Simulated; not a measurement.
# Band-structure calculation of MoSeS (part 2 of 2)

The same run, continued: MoSeS (6 atoms in the cell); DFT, PBE, plane waves, PAW, no spin polarisation; cutoff 420 eV, 12×12×2 k-mesh, Fermi–Dirac smearing of 0.02 eV. The structure derives from a Materials Project entry. The geometry comes from this level: r2scan-rvv10 (a point of a series of strains). It belongs to a series of runs on one base structure; here: shear_xy strain -1.4%.

Geometry of the input (Å; fractional positions):
```
3.2415  -0.0219  0.0000
-1.6397  2.8182  0.0000
0.0000  0.0000  12.8719
Mo 0.0059  0.0002  0.2626
Mo -0.0059  -0.0002  0.7374
Se 0.6622  0.3331  0.8687
Se 0.3378  0.6669  0.1313
S  0.3378  0.6669  0.3807
S  0.6622  0.3331  0.6193
```

File rho_z.tsv, continued:
```
9.296338	1.182847e0
9.439358	1.254819e0
9.582379	1.240597e0
9.725399	1.139822e0
9.868420	9.628240e-1
10.011441	7.527023e-1
10.154461	5.744841e-1
10.297482	4.714508e-1
10.440502	4.524933e-1
10.583523	5.282647e-1
10.726543	7.503712e-1
10.869564	1.194831e0
11.012585	1.787062e0
11.155605	2.150519e0
11.298626	1.947058e0
11.441646	1.354529e0
11.584667	8.022410e-1
11.727687	4.690989e-1
11.870708	2.987919e-1
12.013729	2.066944e-1
12.156749	1.454224e-1
12.299770	1.000672e-1
12.442790	6.939839e-2
12.585811	4.976403e-2
12.728832	3.929322e-2
```

File v_z.tsv:
```
# z_ang	v_es[eV]	v_tot[eV]
# format = dft-planar-average/11
# xc	pbe
# density_cutoff_ev	1680
# datasets	Mo=:simpson_from_first_knot:soft	Se=:simpson_from_first_knot:soft	S=:simpson_from_first_knot:soft
# lattice	3.241495684	-0.021880096	0.000000000
# lattice	-1.639696561	2.818157657	0.000000000
# lattice	0.000000000	0.000000000	12.871852092
# sites	6
# site	42	0.018608181	0.000534010	3.379679201
# site	42	-0.018608181	-0.000534010	9.492172891
# site	34	1.600181246	0.924346603	11.181812604
# site	34	0.001617878	1.871930957	1.690039489
# site	16	0.001471545	1.871930196	4.900145768
# site	16	1.600327578	0.924347364	7.971706325
0.000000	1.532506e1	1.040586e1
0.143021	1.525642e1	1.018324e1
0.286041	1.504307e1	9.531586e0
0.429062	1.463914e1	8.524551e0
0.572082	1.397739e1	7.119736e0
0.715103	1.283306e1	5.105440e0
0.858123	1.101181e1	2.369051e0
1.001144	9.045913e0	-4.806370e-1
1.144165	7.604409e0	-2.755990e0
1.287185	6.750184e0	-4.413783e0
1.430206	6.256881e0	-5.611194e0
1.573226	5.961795e0	-6.418628e0
1.716247	5.784201e0	-6.860297e0
1.859268	5.656443e0	-7.003213e0
2.002288	5.541064e0	-6.928314e0
2.145309	5.429240e0	-6.742449e0
2.288329	5.395060e0	-6.515197e0
2.431350	5.357158e0	-6.452753e0
2.574370	4.766201e0	-7.139611e0
2.717391	2.951902e0	-9.261393e0
2.860412	1.341510e-1	-1.254028e1
3.003432	-2.790626e0	-1.595452e1
3.146453	-5.156797e0	-1.872509e1
3.289473	-6.532378e0	-2.035092e1
3.432494	-6.688123e0	-2.055583e1
3.575514	-5.605393e0	-1.934311e1
3.718535	-3.484761e0	-1.694155e1
3.861556	-7.321875e-1	-1.379688e1
4.004576	2.013457e0	-1.064232e1
4.147597	3.873183e0	-8.467327e0
4.290617	4.369847e0	-7.790890e0
4.433638	3.957136e0	-8.192651e0
4.576659	3.481300e0	-8.849370e0
4.719679	3.344658e0	-9.158449e0
4.862700	3.493954e0	-8.963210e0
5.005720	3.903441e0	-8.210755e0
5.148741	4.684351e0	-6.811191e0
5.291761	6.078856e0	-4.635349e0
5.434782	8.229528e0	-1.689859e0
5.577803	1.076211e1	1.664637e0
5.720823	1.292572e1	4.736612e0
5.863844	1.432705e1	7.043073e0
6.006864	1.515540e1	8.674101e0
6.149885	1.565324e1	9.857172e0
6.292905	1.591355e1	1.058963e1
6.435926	1.599670e1	1.082536e1
6.578947	1.591355e1	1.058963e1
6.721967	1.565324e1	9.857172e0
6.864988	1.515540e1	8.674101e0
7.008008	1.432705e1	7.043073e0
7.151029	1.292572e1	4.736612e0
7.294050	1.076211e1	1.664637e0
7.437070	8.229528e0	-1.689859e0
7.580091	6.078856e0	-4.635349e0
7.723111	4.684351e0	-6.811191e0
7.866132	3.903441e0	-8.210755e0
8.009152	3.493954e0	-8.963210e0
8.152173	3.344658e0	-9.158449e0
8.295194	3.481300e0	-8.849370e0
8.438214	3.957136e0	-8.192651e0
8.581235	4.369847e0	-7.790890e0
8.724255	3.873183e0	-8.467327e0
8.867276	2.013457e0	-1.064232e1
9.010296	-7.321875e-1	-1.379688e1
9.153317	-3.484761e0	-1.694155e1
9.296338	-5.605393e0	-1.934311e1
9.439358	-6.688123e0	-2.055583e1
9.582379	-6.532378e0	-2.035092e1
9.725399	-5.156797e0	-1.872509e1
9.868420	-2.790626e0	-1.595452e1
10.011441	1.341510e-1	-1.254028e1
10.154461	2.951902e0	-9.261393e0
10.297482	4.766201e0	-7.139611e0
10.440502	5.357158e0	-6.452753e0
10.583523	5.395060e0	-6.515197e0
10.726543	5.429240e0	-6.742449e0
10.869564	5.541064e0	-6.928314e0
11.012585	5.656443e0	-7.003213e0
11.155605	5.784201e0	-6.860297e0
11.298626	5.961795e0	-6.418628e0
11.441646	6.256881e0	-5.611194e0
11.584667	6.750184e0	-4.413783e0
11.727687	7.604409e0	-2.755990e0
11.870708	9.045913e0	-4.806370e-1
12.013729	1.101181e1	2.369051e0
12.156749	1.283306e1	5.105440e0
12.299770	1.397739e1	7.119736e0
12.442790	1.463914e1	8.524551e0
12.585811	1.504307e1	9.531586e0
12.728832	1.525642e1	1.018324e1
```

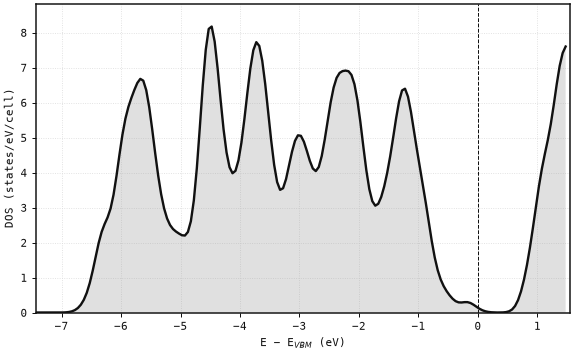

Density of states (the curve is built from the levels of the k mesh with Gaussians 0.3 eV wide, which also blur the band edges), with energies from the valence-band top. There is a gap of 0.78 eV on the k-point mesh. The curves stop near 1.1 eV above the Fermi level, where the computed bands end. Small ripples come from the finite k-point mesh.

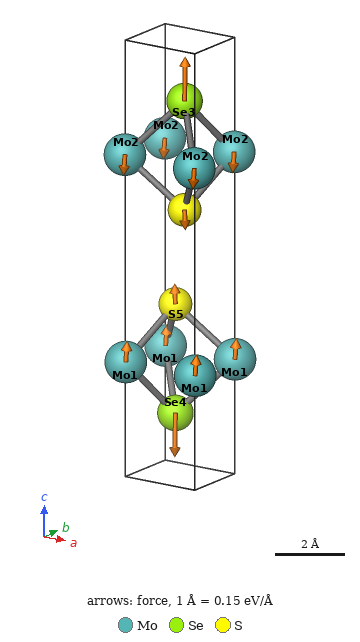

Forces on the atoms as orange arrows (ball-and-stick view of the cell of the calculation, seen slightly off an axis; atoms are numbered from 1 in the order of the input). The largest act on Se3, Se4 (0.20 eV/Å); Mo1, Mo2 (0.10 eV/Å); S5, S6 (0.09 eV/Å). The geometry is not a stationary point of this energy.

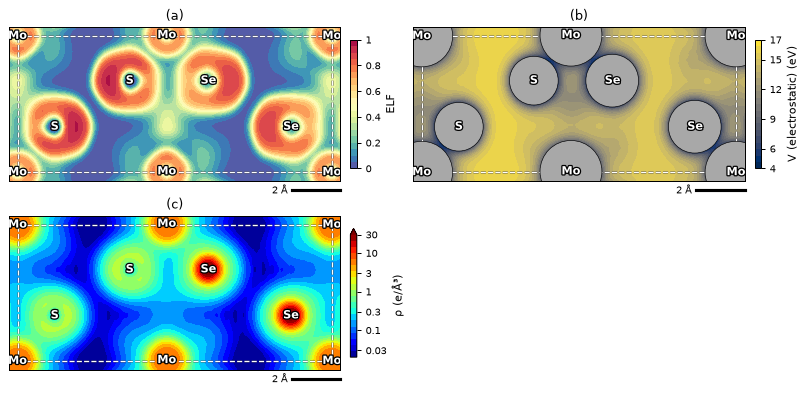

(a) electron localisation function; (b) electrostatic potential energy of an electron; (c) valence electron density on the (110) plane of the conventional cell. Grey discs, where drawn, cover atomic cores. Mo–S (2.41 Å): ρ is about 0.61 e/Å³ halfway; the ELF is about 0.45 at the midpoint. Mo–Se (2.52 Å): ρ is about 0.54 e/Å³ halfway; the ELF is about 0.50 at the midpoint. Away from the nuclei the density in this plane falls to 0.01 e/Å³ at its lowest. The strong features right at Mo lie inside the PAW spheres (semicore, d or f shells) and say nothing about bonding. Outside the cores the potential energy rises away from the atoms and is highest about 2.3 Å from the nearest atoms; outside the discs it spans about 12 eV, and its zero is arbitrary. The fields are those of the smooth PAW valence density.

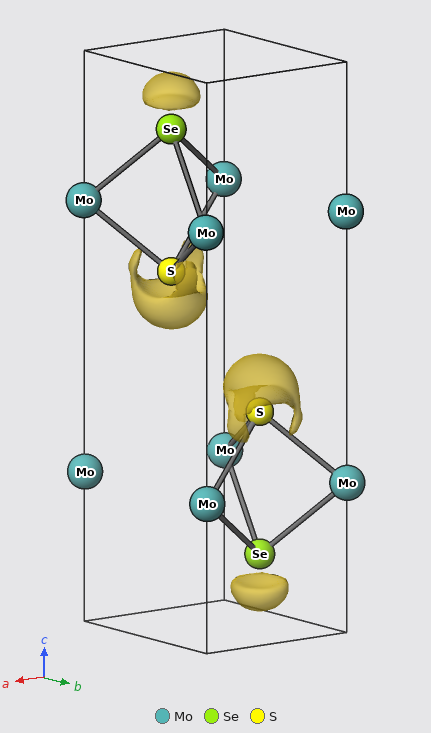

Isosurface of the ELF at 0.85 (yellow), seen at an oblique angle. Core shells and regions of very low density are left out. Sticks mark near contacts. The outline is the cell set on symmetry axes. Along the contacts the grid gives the following. Mo–S (2.41 Å): the ELF is about 0.45 at the midpoint. Mo–Se (2.52 Å): the ELF is about 0.50 at the midpoint.

Results in brief:

| quantity | value |
| --- | --- |
| outcome | converged |
| space group (tolerance 0.01 Å) | P-1 (2) |
| electrons treated | 72 |
| free energy | −22658.8987 eV |
| Fermi energy | 11.817 eV |
| gap on the k-point mesh | 0.78 eV |
| pressure | 2.52 GPa |
| largest force (length of the vector) | 0.198 eV/Å |
| wall time | 10 s (CPU time 38 s) |
| peak memory | 0.84 GiB |

Hardware used: 4 threads of Intel Xeon Platinum 8488C (Sapphire Rapids). The host was shared with other jobs. The program was a development build.
